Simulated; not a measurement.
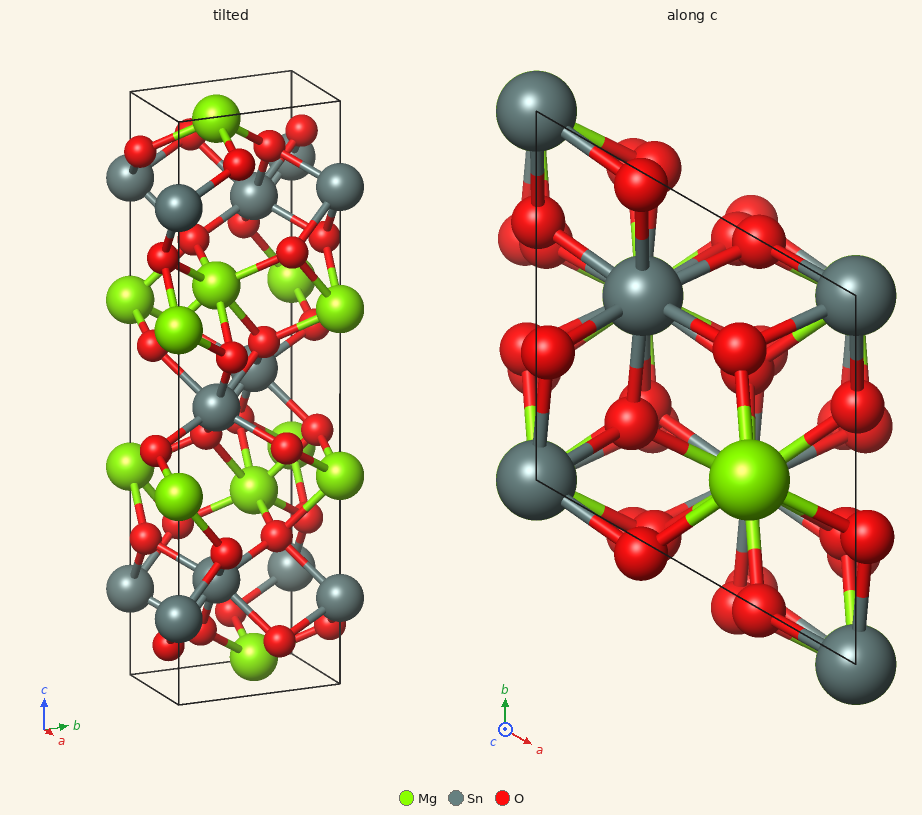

The crystal in a ball-and-stick representation, seen slightly off an axis and along the c axis. One conventional unit cell is outlined, and atoms on its boundary appear in each equivalent place.

Bonding distances used: Mg–O up to 2.62 Å, O–Sn up to 2.59 Å (cut-off distances).

The composition is MgSnO3.

### What is Mg bonded to?

Each Mg has six O in a distorted octahedral arrangement.

### What does the coordination shell of O look like?

Each O has two Mg and two Sn.

### How far does the bonding extend?

The bonds build a three-dimensional framework.

The model was built from a structure listed in the Materials Project. Earlier steps of the study, as a rule a relaxation of our own, may have changed the cell and positions, so they can lie some per cent off the listed ones. It was run through an electronic-structure code as a DFT input.

The run behind this (10 atoms in its input, 2 SCF iterations) took 85 s (wall time) on one thread of Intel Xeon at 2.5 GHz (Skylake/Cascade Lake), with a peak memory of 0.48 GiB. The host was shared with other jobs. The program was a development build.
